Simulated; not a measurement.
## Two runs on Ti

System: Ti (P6₃/mmc, 2 atoms in the cell).
Method of the first run: Kohn-Sham DFT of a periodic cell, PBEsol, all-electron LAPW, scalar-relativistic, no spin polarisation.

The structure derives from an entry of the Crystallography Open Database. Text and figures count atoms from 1; the logs count them from 0 in places.

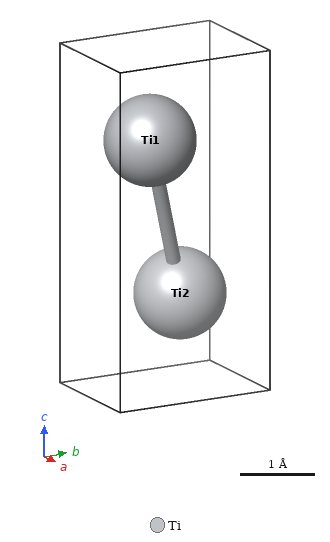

**Figure 1.** The structure (ball-and-stick view of the cell of the calculation, seen slightly off an axis; atoms are numbered from 1 in the order of the input). An atom can appear more than once, as a periodic image. Near neighbours in the periodic cell (some may lie outside the picture): Ti has 12 Ti at 2.89 to 2.95 Å.

### Input file, the first run
```yaml
crystal:
  lattice:
    - [2.95, 0.0, 0.0]
    - [-1.475, 2.5547749412, 0.0]
    - [0.0, 0.0, 4.68]
  atoms:
    - { symbol: Ti, position: [0.6666666667, 0.3333333333, 0.75] }
    - { symbol: Ti, position: [0.3333333333, 0.6666666667, 0.25] }
kpoints:
  mp_grid: { grid: [10, 10, 6] }
scf:
  occupations: { method: fermi_dirac, width: 0.05 }
hamiltonian:
  xc: pbesol
  pseudopotentials: { kind: all_electron, lapw: { basis_error: 0.001 } }
output:
  forces: true
  stress: true
  eigenvalues: true
```

Launched with:
```bash
dft run input.yaml --threads 1 --pin off --max-ram 3072MiB --backend cpu --events-out ev --progress --plain --runs-dir out
```

Hardware: 1 thread of Intel Xeon @ 2.50GHz (Skylake/Cascade Lake), 64 GiB of memory available, shared host.

### Output, shortened to warnings, some set-up lines, iterations and results (the first run)
```
Basis set: ecut = 219.85864572553353 eV, 263 PW (Γ), exchange–correlation at level 2
Symmetry: 24 space group operations
k-points: 56 of 600
Initial density: superposition of atomic densities (chi_scale 0.1, normalization cell)
[...]
SCF iter   1: F=—  HF=-46415.533801 eV  |F-HF|=—  |Δ(HF+E_count)|=         —  Δρ=2.59e-2  dr2=1.75e-1  ethr=7.23e-4  ⟨swp⟩=2.7  Hψ=6372  notcnv=0
SCF iter   2: F=—  HF=-46415.148739 eV  |F-HF|=—  |Δ(HF+E_count)|=   3.85e-1  Δρ=8.84e-3  dr2=2.91e-2  ethr=7.23e-4  ⟨swp⟩=3.0  Hψ=3343  notcnv=0
SCF iter   3: F=—  HF=-46415.119524 eV  |F-HF|=—  |Δ(HF+E_count)|=   2.92e-2  Δρ=5.83e-3  dr2=1.07e-2  ethr=1.21e-4  ⟨swp⟩=2.7  Hψ=3092  notcnv=0
SCF iter   4: F=—  HF=-46415.117348 eV  |F-HF|=—  |Δ(HF+E_count)|=         —  Δρ=5.51e-4  dr2=9.27e-5  ethr=3.85e-7  ⟨swp⟩=2.4  Hψ=4716  notcnv=0
SCF iter   5: F=—  HF=-46415.117329 eV  |F-HF|=—  |Δ(HF+E_count)|=   1.90e-5  Δρ=8.05e-5  dr2=1.91e-6  ethr=3.85e-7  ⟨swp⟩=2.0  Hψ=2848  notcnv=0
SCF iter   6: F=—  HF=-46415.117328 eV  |F-HF|=—  |Δ(HF+E_count)|=   1.09e-6  Δρ=1.18e-5  dr2=3.62e-8  ethr=7.95e-9  ⟨swp⟩=2.3  Hψ=2866  notcnv=0
SCF iter   7: F=-46415.117328 eV  HF=-46415.117328 eV  |F-HF|=3.49e-10  |Δ(HF+E_count)|=   9.11e-8  Δρ=6.90e-7  dr2=1.56e-10  ethr=1.51e-10  ⟨swp⟩=3.0  Hψ=3074  notcnv=0
SCF 1 converged in 7 iterations: F = -46415.117328 eV  dr2 = 1.56e-10
SCF converged after 7 iterations
Free energy (F): -46415.117328 eV
Harris-Foulkes:  -46415.117328 eV  (|F-HF|=3.49e-10)
Internal energy: -46415.097486 eV  (E = F + TS)
E sigma→0 (E₀):  -46415.107407 eV
Entropy (-TS):   -0.019841 eV (-9.921 meV/atom)
Fermi energy:    13.412212 eV
--- Per-component energies (eV) ---
  E_band       = -311.814949
  E_kinetic    = 46853.356589
  E_xc         = -2242.556494
  E_electrostatic = -91025.897581  (all electrons and nuclei)
  E_smearing   = -0.019841  (= −TS)
  E_closure    = 0.000000  (closes the sum)
  E_atoms      = -46400.709995  (free atoms, spherical and without spin; not in F)
  Σ components = -46415.117328   (vs F -46415.117328, Δ=0.00e0)
  Basis errors (estimates in eV, not in F): energy 1.3e-4 per atom: plane waves 9.1e-5 (4.6e-5 summed), levels above the bands 6.6e-16, relativity 4.9e-9, radial functions 4.2e-5, core shells 2.4e-8; eigenvalues (radial functions only) 9.6e-7; not estimated: angular momenta, meshes, grids; target …
--- Forces (eV/Å), atoms counted from 1 ---
  atom   1  Ti     0.00000000    -0.00000000     0.00000000
  atom   2  Ti     0.00000000    -0.00000000    -0.00000000
  max |Σ_I F_I| component: 7.40e-17 eV/Å
--- Stress (GPa, compression-positive) ---
       -5.544314      -0.000000       0.000000
       -0.000000      -5.544314      -0.000000
        0.000000      -0.000000      -6.055189
  P = ⅓ Tr σ = -5.7146 GPa (-57.146 kbar)
```

The second run used a changed input.

### The two runs side by side

| quantity | the first run | the second run |
| --- | --- | --- |
| outcome | converged | converged |
| free energy per atom (eV) | −23207.5587 | −23207.5684 |
| energy per atom, smearing taken to zero (eV) | −23207.5537 | −23207.5637 |
| gap on the mesh (eV) | 0.00 | 0.00 |
| pressure (GPa) | −5.71 | −3.66 |
| volume per atom (Å³) | 17.64 | 17.28 |
| largest force (eV/Å) | 0.000 | 0.000 |
| SCF iterations | 7 | 6 |
| irreducible k-points | 56 | 56 |
| plane waves at Γ | 263 | 263 |
| wall time (shared host) | 8.5 s | 7.8 s |

What was changed in the input?

The change (lines with − go, lines with + come):
```diff
-    - [0.0, 0.0, 4.68]
+    - [0.0, 0.0, 4.5864]
```

With the same functional and potentials, the second run lies 9.8 meV per atom lower. The pressure goes from −5.71 to −3.66 GPa. The volume per atom goes from 17.64 to 17.28 Å³. The SCF takes 6 iterations against 7.

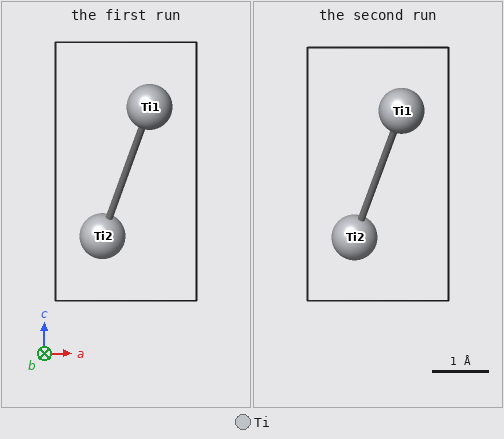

**Figure 2.** The two input geometries at one scale (ball-and-stick view of the cell of the calculation, along the b axis). The atoms keep their places relative to the cell (all moves are under 0.005 Å). Cell: a = b stay at 2.950 Å, c 4.680 → 4.586 Å (−2.0 %). Volume −2.0 %. Among the contacts that change: Ti1–Ti2 2.894 → 2.857 Å.

### Output, shortened to warnings, some set-up lines, iterations and results (the second run)
```
Basis set: ecut = 225.54303964940217 eV, 263 PW (Γ), exchange–correlation at level 2
Symmetry: 24 space group operations
k-points: 56 of 600
Initial density: superposition of atomic densities (chi_scale 0.1, normalization cell)
[...]
SCF iter   1: F=—  HF=-46415.547235 eV  |F-HF|=—  |Δ(HF+E_count)|=         —  Δρ=2.67e-2  dr2=1.83e-1  ethr=7.54e-4  ⟨swp⟩=2.7  Hψ=6364  notcnv=0
SCF iter   2: F=—  HF=-46415.165176 eV  |F-HF|=—  |Δ(HF+E_count)|=   3.82e-1  Δρ=9.29e-3  dr2=3.11e-2  ethr=7.54e-4  ⟨swp⟩=3.0  Hψ=3336  notcnv=0
SCF iter   3: F=—  HF=-46415.139038 eV  |F-HF|=—  |Δ(HF+E_count)|=         —  Δρ=5.94e-3  dr2=1.09e-2  ethr=1.30e-4  ⟨swp⟩=2.3  Hψ=3043  notcnv=0
SCF iter   4: F=—  HF=-46415.136859 eV  |F-HF|=—  |Δ(HF+E_count)|=   2.18e-3  Δρ=5.94e-4  dr2=1.05e-4  ethr=4.36e-7  ⟨swp⟩=2.2  Hψ=4687  notcnv=0
SCF iter   5: F=—  HF=-46415.136847 eV  |F-HF|=—  |Δ(HF+E_count)|=   1.12e-5  Δρ=7.33e-5  dr2=1.50e-6  ethr=4.36e-7  ⟨swp⟩=2.0  Hψ=2840  notcnv=0
SCF iter   6: F=-46415.136846 eV  HF=-46415.136846 eV  |F-HF|=3.89e-9  |Δ(HF+E_count)|=   1.48e-6  Δρ=4.56e-6  dr2=5.90e-9  ethr=6.25e-9  ⟨swp⟩=3.0  Hψ=3003  notcnv=0
SCF 1 converged in 6 iterations: F = -46415.136846 eV  dr2 = 5.90e-9
SCF converged after 6 iterations
Free energy (F): -46415.136846 eV
Harris-Foulkes:  -46415.136846 eV  (|F-HF|=3.89e-9)
Internal energy: -46415.118100 eV  (E = F + TS)
E sigma→0 (E₀):  -46415.127473 eV
Entropy (-TS):   -0.018746 eV (-9.373 meV/atom)
Fermi energy:    13.741615 eV
--- Per-component energies (eV) ---
  E_band       = -303.626013
  E_kinetic    = 46854.739239
  E_xc         = -2243.014974
  E_electrostatic = -91026.842365  (all electrons and nuclei)
  E_smearing   = -0.018746  (= −TS)
  E_closure    = 0.000000  (closes the sum)
  E_atoms      = -46400.709995  (free atoms, spherical and without spin; not in F)
  Σ components = -46415.136846   (vs F -46415.136846, Δ=0.00e0)
  Basis errors (estimates in eV, not in F): energy 1.3e-4 per atom: plane waves 9.3e-5 (4.8e-5 summed), levels above the bands 4.4e-16, relativity 4.3e-9, radial functions 4.0e-5, core shells 3.6e-8; eigenvalues (radial functions only) 8.6e-7; not estimated: angular momenta, meshes, grids; target …
--- Forces (eV/Å), atoms counted from 1 ---
  atom   1  Ti    -0.00000000     0.00000000     0.00000000
  atom   2  Ti     0.00000000     0.00000000     0.00000000
  max |Σ_I F_I| component: 3.70e-17 eV/Å
--- Stress (GPa, compression-positive) ---
       -4.117227       0.000000       0.000000
       -0.000000      -4.117227       0.000000
        0.000000       0.000000      -2.745981
  P = ⅓ Tr σ = -3.6601 GPa (-36.601 kbar)
```

For the first run: The cell is under a tension of 5.7 GPa at this level, so it is not at its volume of zero pressure.
